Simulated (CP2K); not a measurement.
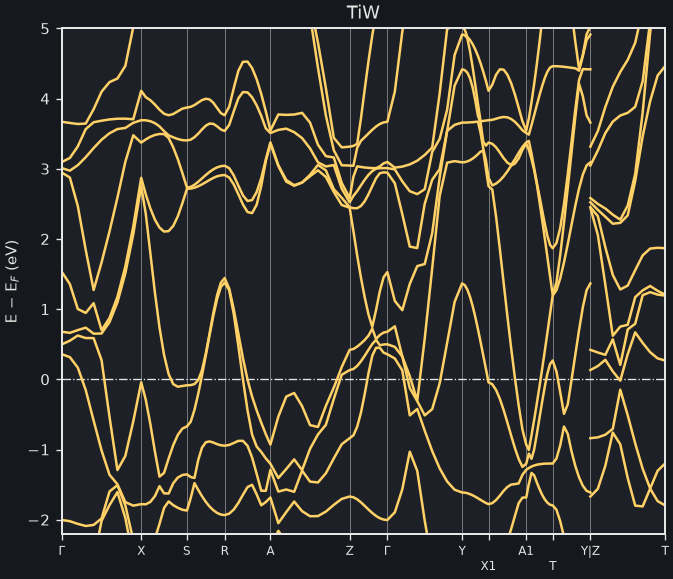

Band structure. Energies are counted from the Fermi level.

System: TiW, space group Cmmm (No. 65), 2 atoms in the primitive cell.

```xyz
2
Lattice="2.7610 0.0000 0.0000 -0.9212 2.6028 0.0000 0.0000 0.0000 4.4681" Properties=species:S:1:pos:R:3 pbc="T T T"
W     0.9199    1.3014    2.2341
Ti    0.0000    0.0000    0.0000
```

Method: PBEsol, POTENTIAL_UZH W GTH-PBE-q14, Ti GTH-PBE-q12; TZVP-MOLOPT-PBE-GTH basis, no spin polarisation, no spin-orbit coupling, 10×10×6 k mesh, Fermi-Dirac smearing of 0.026 eV (CP2K).

**Is there a gap at the Fermi level?**

A metal: bands cross the Fermi level along this path.

**Which levels at A lie nearest to the Fermi level?**

At A the nearest levels lie 0.93 eV below and 3.36 eV above the Fermi level.

The potentials were made for another functional. The basis of atomic orbitals isn't converged, which shifts gaps and empty levels. Spin-orbit coupling is left out, which matters for W. The k mesh is thin for a metal, so its Fermi level is uncertain. The cell is at −5 GPa in this functional and basis. The cell comes from a database of computed structures, and whether it is the stable form of this composition wasn't checked. Bands are joined in order of energy, so crossings between the computed points show as kinks or gaps. In reduced coordinates of the cell that was run, X is (0.375, 0.375, 0), S is (0, 0.5, 0), R is (0, 0.5, 0.5), A is (0.375, 0.375, 0.5), Z is (0, 0, 0.5), Y is (−0.5, 0.5, 0), X1 is (−0.375, 0.625, 0), A1 is (−0.375, 0.625, 0.5) and T is (−0.5, 0.5, 0.5).

Timing: the PBEsol band structure behind this (2 atoms in its input) needed 2.4 min on one thread of AMD EPYC 7R43 (Zen 3). Command: `OMP_NUM_THREADS=1 cp2k.psmp -i tiw_bands.inp -o tiw_bands.out`. The host was shared with other jobs, which can slow a run.
